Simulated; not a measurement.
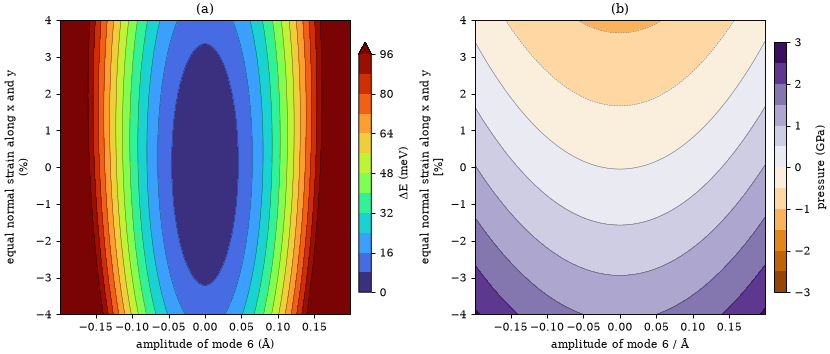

Li (Fm-3m, No. 225; 2 atoms in the cell). The energy is mapped over a normal mode and a strain (zone-centre modes of the 2-atom cell of this scan, which folds in the wave vector (0, 1/2, 1/2) of the primitive cell) (x, y and z along the cube axes). The first coordinate is: amplitude of mode 6 (386 cm⁻¹), largest displacement in the unstrained cell; the second: equal normal strain along x and y. Nothing is relaxed (the pattern is fixed in fractional coordinates). Grid: 7 × 7 points; 28 points were computed and 21 follow by symmetry. Points are written as (first, second). Energies: meV per cell, counted from the lowest grid point. The calculation used an electronic-structure code, DFT PBEsol+D3(BJ), scalar-relativistic, plane waves, PAW. Settings: cutoff 520 eV, k-mesh 16×16×10 in the order of the run's cell vectors, gaussian smearing 0.15 eV, no spin polarisation.

Panel (a) is the energy; panel (b) is the computed pressure, in GPa.

In the figure: filled contours, one colour for all values above the top of the scale. Between grid points the surface is interpolated.

Question: How does the pressure vary over the map, and what is it at the lowest grid point?

Answer: It runs from −1.08 GPa at (0.000 Å, 4.00 %) to 2.57 GPa at (−0.199 Å, −4.00 %). At the lowest grid point, (0.000 Å, 0.00 %), it is −0.02 GPa.

Time and hardware: the run behind this (2 atoms in its input) took 6.6 min of wall time on one thread of Arm Neoverse N1. Command: `dft run input.yaml --threads 1 --pin off --max-ram 2048MiB --backend cpu --events-out ev --progress --plain --runs-dir out`. The host was shared, so the time is rough. The program was a development build.
